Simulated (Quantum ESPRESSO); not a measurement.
**Run report: Te, single-point calculation (part 1 of 2)**

The run: single-point calculation of Te (P3₁21, 3 atoms in the cell). Method and program: Kohn-Sham DFT of a periodic cell, PBEsol, GBRV 1.5 PBEsol, no spin polarisation (Quantum ESPRESSO 7.5).

The structure derives from an entry of the Crystallography Open Database.

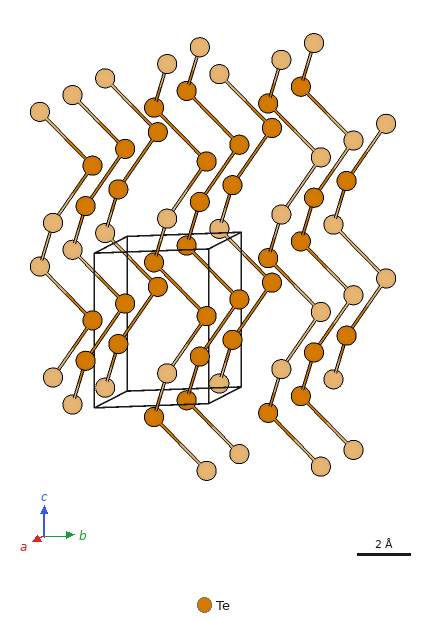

The structure (ball-and-stick view of the cell of the calculation, repeated 2 × 2 × 2, seen slightly off an axis; neighbours outside the cell are drawn fainter). Near neighbours in the crystal (not all of them lie inside the picture): Te has 2 Te at 2.86 Å.

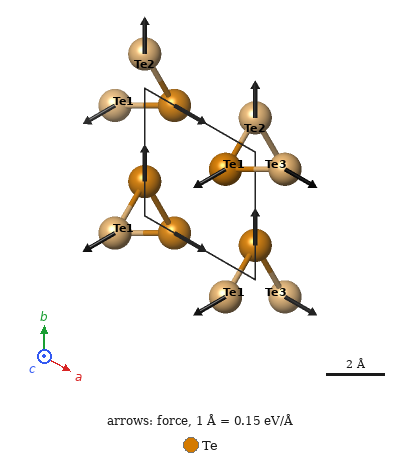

Forces on the atoms as black arrows (ball-and-stick view of the cell of the calculation, along the c axis; neighbours outside the cell are drawn fainter; atoms are numbered from 1 in the order of the input). The largest act on all 3 Te atoms (0.20 eV/Å). The geometry is not a stationary point of this energy.

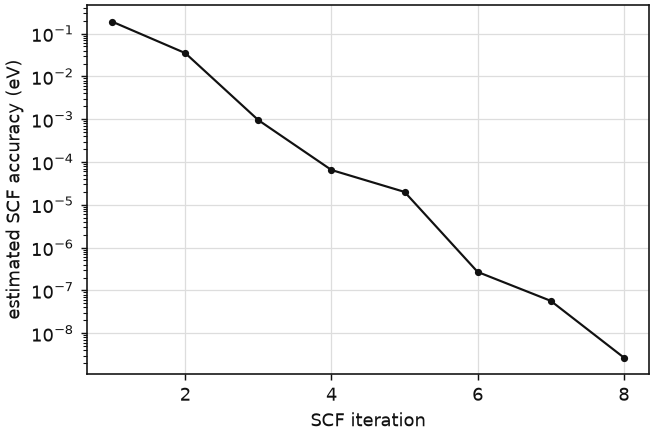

Convergence of the self-consistent field: estimated SCF accuracy against the iteration. The field takes 8 iterations in all.

The input and output of the run follow.

The input:
```
&CONTROL
  calculation = 'scf'
  prefix = 'pwscf'
  outdir = './tmp'
  pseudo_dir = './pseudo'
  tprnfor = .true.
  tstress = .true.
  disk_io = 'low'
/
&SYSTEM
  ibrav = 0
  celldm(1) = 8
  nat = 3
  ntyp = 1
  ecutwfc = 45
  ecutrho = 360
  nbnd = 15
  occupations = 'smearing'
  smearing = 'fd'
  degauss = 0.00367493
/
&ELECTRONS
  conv_thr = 6d-10
  electron_maxstep = 120
  mixing_beta = 0.5
/
ATOMIC_SPECIES
Te   127.6000 te_pbesol_v1.uspp.F.UPF
CELL_PARAMETERS alat
  1.0521050198854   0.0000000000000   0.0000000000000
 -0.5260525099427   0.9111496746803   0.0000000000000
  0.0000000000000   0.0000000000000   1.3993421952854
ATOMIC_POSITIONS crystal
Te     0.7310000000    0.7310000000    0.0000000000
Te     0.0000000000    0.2690000000    0.6666666667
Te     0.2690000000    0.0000000000    0.3333333333
K_POINTS automatic
7 7 5 0 0 0
```

File pp_density.in:
```
&INPUTPP
  prefix = 'pwscf'
  outdir = './tmp'
  filplot = 'density.dat'
  plot_num = 0
/
&PLOT
  nfile = 1
  filepp(1) = 'density.dat'
  iflag = 3
  output_format = 6
  fileout = 'density.cube'
/
```

File pp_potential.in:
```
&INPUTPP
  prefix = 'pwscf'
  outdir = './tmp'
  filplot = 'potential.dat'
  plot_num = 11
/
&PLOT
  nfile = 1
  filepp(1) = 'potential.dat'
  iflag = 3
  output_format = 6
  fileout = 'potential.cube'
/
```

Launched with:
```bash
OMP_NUM_THREADS=1 mpirun -n 2 pw.x -nk 2 -in pw.in > pw.out
OMP_NUM_THREADS=1 mpirun -n 1 pp.x -in pp_density.in > pp_density.out
OMP_NUM_THREADS=1 mpirun -n 1 pp.x -in pp_potential.in > pp_potential.out
```

Log:
```
This program is part of the open-source Quantum ESPRESSO suite
     for quantum simulation of materials; please cite
         "P. Giannozzi et al., J. Phys.:Condens. Matter 21 395502 (2009);
         "P. Giannozzi et al., J. Phys.:Condens. Matter 29 465901 (2017);
         "P. Giannozzi et al., J. Chem. Phys. 152 154105 (2020);
          URL
     in publications or presentations arising from this work. More details at

     Message from routine setup:
     using ibrav=0 with symmetry is DISCOURAGED, use correct ibrav instead

     K-points division:     npool     =       2
     Subspace diagonalization in iterative solution of the eigenvalue problem:
     a serial algorithm will be used

     G-vector sticks info
     --------------------
     sticks:   dense  smooth     PW     G-vecs:    dense   smooth      PW
     Sum        1765     871    253                79399    27857    4333

     Using Slab Decomposition

     bravais-lattice index     =            0
     lattice parameter (alat)  =       8.0000  a.u.
     unit-cell volume          =     686.8196 (a.u.)^3
     number of atoms/cell      =            3
     number of atomic types    =            1
     number of electrons       =        18.00
     number of Kohn-Sham states=           15
     kinetic-energy cutoff     =      45.0000  Ry
     charge density cutoff     =     360.0000  Ry
     scf convergence threshold =      6.0E-10
     mixing beta               =       0.5000
     number of iterations used =            8  plain     mixing
     Exchange-correlation= SLA  PW   PSX  PSC
                           (   1   4  10   8   0   0   0)

     celldm(1)=   8.000000  celldm(2)=   0.000000  celldm(3)=   0.000000
     celldm(4)=   0.000000  celldm(5)=   0.000000  celldm(6)=   0.000000

     crystal axes: (cart. coord. in units of alat)
               a(1) = (   1.052105   0.000000   0.000000 )
               a(2) = (  -0.526053   0.911150   0.000000 )
               a(3) = (   0.000000   0.000000   1.399342 )

     reciprocal axes: (cart. coord. in units 2 pi/alat)
               b(1) = (  0.950475  0.548757 -0.000000 )
               b(2) = (  0.000000  1.097515  0.000000 )
               b(3) = (  0.000000 -0.000000  0.714621 )

     PseudoPot. # 1 for Te read from file:
     te_pbesol_v1.uspp.F.UPF
     Pseudo is Ultrasoft + core correction, Zval =  6.0
     Generated by new atomic code, or converted to UPF format
     Using radial grid of  891 points,  5 beta functions with:
                l(1) =   0
                l(2) =   0
                l(3) =   1
                l(4) =   1
                l(5) =   2
     Q(r) pseudized with  6 coefficients,  rinner =    1.800   1.800   1.800
                                                       1.800   1.800

     atomic species   valence    mass     pseudopotential
     Te                6.00   127.60000     Te( 1.00)

      6 Sym. Ops. (no inversion) found ( 4 have fractional translation)

   Cartesian axes

     site n.     atom                  positions (alat units)
         1        Te     tau(   1) = (   0.3845444   0.6660504   0.0000000  )
         2        Te     tau(   2) = (  -0.1415081   0.2450993   0.9328948  )
         3        Te     tau(   3) = (   0.2830163   0.0000000   0.4664474  )

     number of k points=    32  Fermi-Dirac smearing, width (Ry)=  0.0037
                       cart. coord. in units 2pi/alat
        k(    1) = (   0.0000000   0.0000000   0.0000000), wk =   0.0081633
        k(    2) = (   0.0000000   0.0000000   0.1429243), wk =   0.0163265
        k(    3) = (   0.0000000   0.0000000   0.2858486), wk =   0.0163265
        k(    4) = (   0.0000000   0.1567878   0.0000000), wk =   0.0489796
        k(    5) = (   0.0000000   0.1567878   0.1429243), wk =   0.0489796
        k(    6) = (   0.0000000   0.1567878   0.2858486), wk =   0.0489796
        k(    7) = (   0.0000000   0.3135756   0.0000000), wk =   0.0489796
        k(    8) = (   0.0000000   0.3135756   0.1429243), wk =   0.0489796
        k(    9) = (   0.0000000   0.3135756   0.2858486), wk =   0.0489796
        k(   10) = (   0.0000000   0.4703634   0.0000000), wk =   0.0489796
        k(   11) = (   0.0000000   0.4703634   0.1429243), wk =   0.0489796
        k(   12) = (   0.0000000   0.4703634   0.2858486), wk =   0.0489796
        k(   13) = (   0.1357822   0.2351817   0.0000000), wk =   0.0489796
        k(   14) = (   0.1357822   0.2351817   0.1429243), wk =   0.0979592
        k(   15) = (   0.1357822   0.2351817   0.2858486), wk =   0.0979592
        k(   16) = (   0.1357822   0.3919695   0.0000000), wk =   0.0979592
        k(   17) = (   0.1357822   0.3919695   0.1429243), wk =   0.0979592
        k(   18) = (   0.1357822   0.3919695   0.2858486), wk =   0.0979592
        k(   19) = (   0.1357822   0.5487573   0.0000000), wk =   0.0489796
        k(   20) = (   0.1357822   0.5487573   0.1429243), wk =   0.0979592
        k(   21) = (   0.1357822   0.5487573   0.2858486), wk =   0.0979592
        k(   22) = (   0.2715644   0.4703634   0.0000000), wk =   0.0489796
        k(   23) = (   0.2715644   0.4703634   0.1429243), wk =   0.0979592
        k(   24) = (   0.2715644   0.4703634   0.2858486), wk =   0.0979592
        k(   25) = (   0.0000000   0.1567878  -0.1429243), wk =   0.0489796
        k(   26) = (   0.0000000   0.1567878  -0.2858486), wk =   0.0489796
        k(   27) = (   0.0000000   0.3135756  -0.1429243), wk =   0.0489796
        k(   28) = (   0.0000000   0.3135756  -0.2858486), wk =   0.0489796
        k(   29) = (   0.0000000   0.4703634  -0.1429243), wk =   0.0489796
        k(   30) = (   0.0000000   0.4703634  -0.2858486), wk =   0.0489796
        k(   31) = (  -0.1357822   0.3919695  -0.1429243), wk =   0.0979592
        k(   32) = (  -0.1357822   0.3919695  -0.2858486), wk =   0.0979592

     Dense  grid:    79399 G-vectors     FFT dimensions: (  54,  54,  72)

     Smooth grid:    27857 G-vectors     FFT dimensions: (  36,  36,  48)

     Initial potential from superposition of free atoms

     starting charge      17.9994, renormalised to      18.0000
     Starting wfcs are   12 randomized atomic wfcs +    3 random wfcs

     Self-consistent Calculation

     iteration #  1     ecut=    45.00 Ry     beta= 0.50
     Davidson diagonalization with overlap
     ethr =  1.00E-02,  avg # of iterations =  8.0

     Threshold (ethr) on eigenvalues was too large:
     Diagonalizing with lowered threshold

     Davidson diagonalization with overlap
     ethr =  7.90E-05,  avg # of iterations =  7.3

     total energy              =     -79.30169537 Ry
     estimated scf accuracy    <       0.01416926 Ry

     iteration #  2     ecut=    45.00 Ry     beta= 0.50
     Davidson diagonalization with overlap
     ethr =  7.87E-05,  avg # of iterations =  1.0

     total energy              =     -79.30175496 Ry
     estimated scf accuracy    <       0.00257442 Ry

     iteration #  3     ecut=    45.00 Ry     beta= 0.50
     Davidson diagonalization with overlap
     ethr =  1.43E-05,  avg # of iterations =  1.4

     total energy              =     -79.30188073 Ry
     estimated scf accuracy    <       0.00006996 Ry

     iteration #  4     ecut=    45.00 Ry     beta= 0.50
     Davidson diagonalization with overlap
     ethr =  3.89E-07,  avg # of iterations =  5.4

     total energy              =     -79.30190842 Ry
     estimated scf accuracy    <       0.00000476 Ry

     iteration #  5     ecut=    45.00 Ry     beta= 0.50
     Davidson diagonalization with overlap
     ethr =  2.65E-08,  avg # of iterations =  3.0

     total energy              =     -79.30190992 Ry
     estimated scf accuracy    <       0.00000149 Ry

     iteration #  6     ecut=    45.00 Ry     beta= 0.50
     Davidson diagonalization with overlap
     ethr =  8.26E-09,  avg # of iterations =  2.0

     total energy              =     -79.30191017 Ry
     estimated scf accuracy    <       0.00000002 Ry

     iteration #  7     ecut=    45.00 Ry     beta= 0.50
     Davidson diagonalization with overlap
     ethr =  1.19E-10,  avg # of iterations =  4.2

     total energy              =     -79.30191020 Ry
     estimated scf accuracy    <          4.2E-09 Ry

     iteration #  8     ecut=    45.00 Ry     beta= 0.50
     Davidson diagonalization with overlap
     ethr =  2.32E-11,  avg # of iterations =  2.0

     End of self-consistent calculation

          k = 0.0000 0.0000 0.0000 (  3473 PWs)   bands (ev):

    -7.7506  -4.4519  -4.4519   2.8392   3.1343   3.1343   4.2090   4.2090
     5.0675   6.9312   6.9312   7.5246  10.7984  10.7984  11.7785

          k = 0.0000 0.0000 0.1429 (  3486 PWs)   bands (ev):

    -7.6062  -5.5509  -3.3236   2.5790   2.9251   3.3948   4.3436   4.3583
     5.0567   6.6464   6.6988   7.1312  10.3376  11.4407  11.6232

          k = 0.0000 0.0000 0.2858 (  3480 PWs)   bands (ev):

    -7.1777  -6.4815  -2.4889   2.0352   3.1367   3.3436   4.5631   4.7179
     4.9847   6.3101   6.3788   6.4998   9.8395  11.0155  11.2068

          k = 0.0000 0.1568 0.0000 (  3471 PWs)   bands (ev):

    -7.6130  -4.4975  -4.4163   1.9464   2.5358   2.8637   4.5880   4.9187
     5.2374   6.6187   6.8170   7.3436  10.3489  10.8002  11.9601
```

A run of the PBEsol single point behind this (3 atoms in its input) needed 33 s (wall time) on 2 MPI ranks of AMD EPYC 7R43 (Zen 3). The host was shared with other jobs, which can slow a run.
